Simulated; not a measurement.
**MoS2: a failed or faulty run and its cure**

System: MoS2 (P2₁/m, 6 atoms in the cell).
Method of the first run: DFT, PBE, dispersion d3bj, plane waves, PAW, no spin polarisation.

The structure derives from an entry of the Crystallography Open Database. Some settings of this run were made unusual or wrong on purpose. Text and figures count atoms from 1; the logs count them from 0 in places.

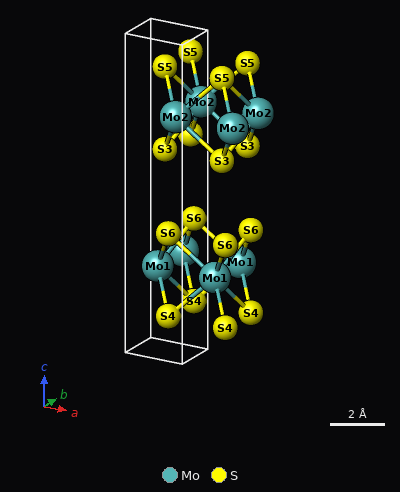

**Figure 1.** The structure as given in the input (ball-and-stick view of the cell of the calculation, repeated 2 × 2 × 1, seen slightly off an axis; atoms are numbered from 1 in the order of the input). An atom can appear more than once, as a periodic image. Near neighbours in the periodic cell (some may lie outside the picture): Mo has 6 S at 2.40 Å; S has 3 Mo at 2.40 Å.

### The input, the first run
```yaml
crystal:
  lattice:
    - [3.1493511224, 0.0, 0.0]
    - [-1.5746755612, 2.7274180774, 0.0]
    - [0.0, 0.0, 12.090753891]
  atoms:
    - { symbol: Mo, position: [0.2698281882, 0.6666666667, 0.25] }
    - { symbol: Mo, position: [0.7301718118, 0.3333333333, 0.75] }
    - { symbol: S, position: [0.3964048899, 0.6666666667, 0.6204905687] }
    - { symbol: S, position: [0.6035951101, 0.3333333333, 0.1204905687] }
    - { symbol: S, position: [0.3964048899, 0.6666666667, 0.8795094313] }
    - { symbol: S, position: [0.6035951101, 0.3333333333, 0.3795094313] }
basis:
  ecutwfc: "120 eV"
kpoints:
  mp_grid: { grid: [12, 12, 4] }
hamiltonian:
  xc: pbe
  dispersion: d3bj
scf:
  occupations: { method: gaussian, width: 0.05 }
  max_iter: 60
output:
  forces: true
  eigenvalues: true
  stress: true
```

Launched with:
```bash
dft run input.yaml --threads 2 --pin off --max-ram 5120MiB --backend cpu --events-out ev --progress --plain --runs-dir out
```

Hardware: 2 threads of Intel Xeon @ 2.70GHz, 189 GiB of memory available, shared host.

### Output, shortened to warnings, some set-up lines, iterations and results (the first run)
```
Warning: basis.ecutwfc = 120 eV is below the records' recommended 420 eV, and the density's cutoff is lower with it unless basis.ecutrho_ratio is high enough to keep the records' density cutoff: compare with a run at a higher cutoff
Basis set: ecut = 120 eV, 303 PW (Γ), exchange–correlation on 24×24×90 points (8 copies of the dense FFT grid, shifted against one another)
Symmetry: 4 space group operations
k-points: 222 of 576
Initial density: superposition of atomic densities (neutral atoms: chi_scale 0, normalization atom), corrected by the library's trained network
[...]
SCF iter   1: F=—  HF=-13448.850831 eV  |F-HF|=—  |Δ(HF+E_count)|=         —  Δρ=2.14e-1  dr2=5.33e1  ethr=1.77e-3  ⟨swp⟩=6.4  Hψ=30007  notcnv=0
SCF iter   2: F=—  HF=-13430.877293 eV  |F-HF|=—  |Δ(HF+E_count)|=    1.80e1  Δρ=1.10e-1  dr2=7.53e0  ethr=1.77e-3  ⟨swp⟩=3.9  Hψ=19070  notcnv=0  defer=369
SCF iter   3: F=—  HF=-13426.873033 eV  |F-HF|=—  |Δ(HF+E_count)|=    4.00e0  Δρ=3.30e-2  dr2=5.94e-1  ethr=1.77e-3  ⟨swp⟩=2.2  Hψ=15545  notcnv=0  defer=366
SCF iter   4: F=—  HF=-13426.575009 eV  |F-HF|=—  |Δ(HF+E_count)|=   2.98e-1  Δρ=2.99e-3  dr2=4.99e-3  ethr=1.14e-3  ⟨swp⟩=2.0  Hψ=13589  notcnv=0  defer=368
SCF iter   5: F=—  HF=-13426.574873 eV  |F-HF|=—  |Δ(HF+E_count)|=   1.37e-4  Δρ=4.48e-4  dr2=3.03e-4  ethr=9.60e-6  ⟨swp⟩=2.5  Hψ=10974  notcnv=0  defer=369
SCF iter   6: F=—  HF=-13426.574842 eV  |F-HF|=—  |Δ(HF+E_count)|=   3.05e-5  Δρ=1.40e-4  dr2=5.61e-5  ethr=5.83e-7  ⟨swp⟩=2.0  Hψ=9490  notcnv=0  defer=369
SCF iter   7: F=—  HF=-13426.578981 eV  |F-HF|=—  |Δ(HF+E_count)|=   4.14e-3  Δρ=4.95e-5  dr2=2.27e-6  ethr=1.08e-7  ⟨swp⟩=2.0  Hψ=11082  notcnv=0  defer=369
SCF iter   8: F=—  HF=-13426.578981 eV  |F-HF|=—  |Δ(HF+E_count)|=   3.64e-7  Δρ=1.25e-5  dr2=1.87e-7  ethr=4.37e-9  ⟨swp⟩=2.0  Hψ=10094  notcnv=0  defer=369
SCF iter   9: F=-13426.578981 eV  HF=-13426.578981 eV  |F-HF|=4.93e-9  |Δ(HF+E_count)|=   1.35e-8  Δρ=2.23e-6  dr2=7.06e-9  ethr=1.92e-10  ⟨swp⟩=10.4  Hψ=27853  notcnv=0
SCF 1 converged in 9 iterations: F = -13426.578981 eV  dr2 = 7.06e-9
SCF converged after 9 iterations
Free energy (F): -13426.578981 eV
Harris-Foulkes:  -13426.578981 eV  (|F-HF|=4.93e-9)
Internal energy: -13426.578803 eV  (E = F + TS)
E sigma→0 (E₀):  -13426.578892 eV
Entropy (-TS):   -0.000178 eV (-0.030 meV/atom)
Fermi energy:    12.879556 eV
--- Per-component energies (eV) ---
  E_band       = -351.670547
  E_kinetic    = 1275.545022
  E_local      = -3433.105228  (includes V_loc(G=0)·N_el)
  E_nonlocal   = 318.332836
  E_hartree    = 1266.717598
  E_xc         = -752.831938
  E_vxc        = -806.199737  (∫ρ·V_xc dr)
  E_paw        = -8742.951801  (= ΣΔE_a)
  E_vpaw       = -239.673072  (= ΣTr[D̂ρ^β])
  E_aug_tail   = -0.004584  (compensation charges beyond the density's cutoff)
  E_ewald      = -3355.655368
  E_disp       = -2.625339  (pairwise vdW)
  E_smearing   = -0.000178  (= −TS)
  E_closure    = -0.000000  (closes the sum)
  Σ components = -13426.578981   (vs F -13426.578981, Δ=0.00e0)
--- Forces (eV/Å), atoms counted from 1 ---
  atom   1  Mo     0.12325272    -0.02100581    -0.00000000
  atom   2  Mo    -0.12325272     0.02100581     0.00000000
  atom   3  S     -0.02533039     0.01534933    -2.70126198
  atom   4  S      0.02533039    -0.01534933    -2.70126198
  atom   5  S     -0.02533039     0.01534933     2.70126198
  atom   6  S      0.02533039    -0.01534933     2.70126198
  max |Σ_I F_I| component: 1.73e-18 eV/Å
--- Stress (GPa, compression-positive) ---
       -1.074697      -0.063136      -0.000000
       -0.063136      -0.682457       0.000000
       -0.000000       0.000000      22.702978
  P = ⅓ Tr σ = 6.9819 GPa (69.819 kbar)
```

Diagnose this run and give a change of the input that cures it.

Answer. The input was spoiled on purpose: a cutoff far too low (`basis.ecutwfc`). The plane-wave basis is far from complete, so energies, forces and above all the stress are wrong. The run converged all the same; its numbers are those of the faulty input and shouldn't be used. The program warns: the cutoff is below the recommended one.

A run of the same system that converges differs from this input as follows (lines with − go, lines with + come):
```diff
-  ecutwfc: "120 eV"
+  ecutwfc: 420
-  max_iter: 60
```

### Output, shortened to warnings, some set-up lines, iterations and results (the second run)
```
Basis set: ecut = 420 eV, 2009 PW (Γ), exchange–correlation on 48×48×162 points (8 copies of the dense FFT grid, shifted against one another)
Symmetry: 4 space group operations
k-points: 222 of 576
Initial density: superposition of atomic densities (neutral atoms: chi_scale 0, normalization atom), corrected by the library's trained network
[...]
SCF iter   1: F=—  HF=-13528.056674 eV  |F-HF|=—  |Δ(HF+E_count)|=         —  Δρ=5.68e-3  dr2=9.03e-3  ethr=1.77e-3  ⟨swp⟩=6.7  Hψ=31089  notcnv=0
SCF iter   2: F=—  HF=-13528.064590 eV  |F-HF|=—  |Δ(HF+E_count)|=   7.92e-3  Δρ=3.23e-3  dr2=2.71e-3  ethr=1.74e-5  ⟨swp⟩=2.1  Hψ=12990  notcnv=0  defer=5
SCF iter   3: F=—  HF=-13528.069177 eV  |F-HF|=—  |Δ(HF+E_count)|=   4.59e-3  Δρ=2.10e-4  dr2=5.73e-5  ethr=5.21e-6  ⟨swp⟩=2.0  Hψ=10102  notcnv=0  defer=5
SCF iter   4: F=—  HF=-13528.069191 eV  |F-HF|=—  |Δ(HF+E_count)|=   1.39e-5  Δρ=7.65e-5  dr2=6.82e-6  ethr=1.10e-7  ⟨swp⟩=2.9  Hψ=12877  notcnv=0  defer=5
SCF iter   5: F=—  HF=-13528.069194 eV  |F-HF|=—  |Δ(HF+E_count)|=   3.29e-6  Δρ=1.26e-5  dr2=1.40e-7  ethr=1.31e-8  ⟨swp⟩=2.0  Hψ=9830  notcnv=0  defer=5
SCF iter   6: F=-13528.069194 eV  HF=-13528.069194 eV  |F-HF|=3.14e-9  |Δ(HF+E_count)|=   1.17e-7  Δρ=3.47e-6  dr2=1.79e-8  ethr=1.92e-10  ⟨swp⟩=7.9  Hψ=29727  notcnv=0
SCF 1 converged in 6 iterations: F = -13528.069194 eV  dr2 = 1.79e-8
SCF converged after 6 iterations
Free energy (F): -13528.069194 eV
Harris-Foulkes:  -13528.069194 eV  (|F-HF|=3.14e-9)
Internal energy: -13528.069194 eV  (E = F + TS)
E sigma→0 (E₀):  -13528.069194 eV
Fermi energy:    11.873877 eV
--- Per-component energies (eV) ---
  E_band       = -286.635422
  E_kinetic    = 1314.589977
  E_local      = -3761.905579  (includes V_loc(G=0)·N_el)
  E_nonlocal   = 398.593571
  E_hartree    = 1440.234946
  E_xc         = -758.104889
  E_vxc        = -811.524987  (∫ρ·V_xc dr)
  E_paw        = -8803.196592  (= ΣΔE_a)
  E_vpaw       = -306.852229  (= ΣTr[D̂ρ^β])
  E_aug_tail   = 0.000080  (compensation charges beyond the density's cutoff)
  E_ewald      = -3355.655368
  E_disp       = -2.625339  (pairwise vdW)
  E_smearing   = -0.000000  (= −TS)
  E_closure    = -0.000000  (closes the sum)
  Σ components = -13528.069194   (vs F -13528.069194, Δ=0.00e0)
--- Forces (eV/Å), atoms counted from 1 ---
  atom   1  Mo     0.08475269    -0.00995855    -0.00000000
  atom   2  Mo    -0.08475269     0.00995855     0.00000000
  atom   3  S     -0.02704837     0.02083637     0.03480150
  atom   4  S      0.02704837    -0.02083637     0.03480150
  atom   5  S     -0.02704837     0.02083637    -0.03480150
  atom   6  S      0.02704837    -0.02083637    -0.03480150
  max |Σ_I F_I| component: 6.94e-18 eV/Å
--- Stress (GPa, compression-positive) ---
        0.001968      -0.119577      -0.000000
       -0.119577       0.119072       0.000000
       -0.000000       0.000000       0.337415
  P = ⅓ Tr σ = 0.1528 GPa (1.528 kbar)
```

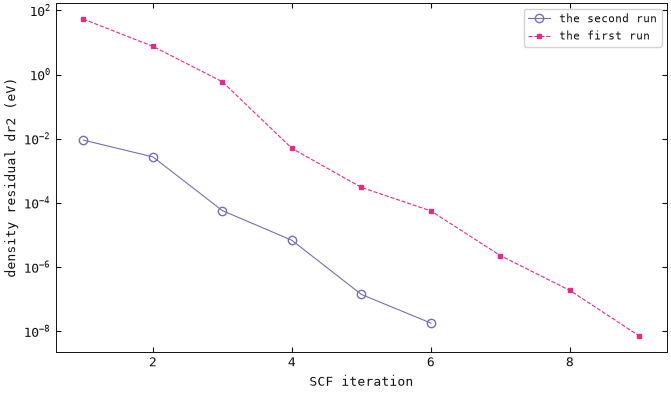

**Figure 2.** Convergence of the two runs: density residual dr2 against the SCF iteration. The second run takes 6 iterations in all, and the first run takes 9.

### The two runs side by side

| quantity | the first run | the second run |
| --- | --- | --- |
| outcome | converged | converged |
| free energy per atom (eV) | −2237.7632 | −2254.6782 |
| gap on the mesh (eV) | 0.00 | 0.77 |
| pressure (GPa) | 6.98 | 0.15 |
| largest force (eV/Å) | 2.701 | 0.085 |
| SCF iterations | 9 | 6 |
| irreducible k-points | 222 | 222 |
| plane waves at Γ | 303 | 2009 |
| wall time (shared host) | 4 s | 18 s |

The free energy of the second run is 16915.0 meV per atom lower, which comes mainly from the change of cutoff or grids; a solver setting shouldn't move a converged energy. A gap of 0.77 eV opens on the mesh, where the first run has none. The pressure goes from 6.98 to 0.15 GPa. The largest force goes from 2.701 to 0.085 eV/Å. More plane waves can only lower the energy of a fixed Hamiltonian, so the higher cutoff gives the lower value. The SCF takes 6 iterations against 9. The plane waves at Γ go from 303 to 2009. On the same kind of shared host the second run took about 4.4 times as long.
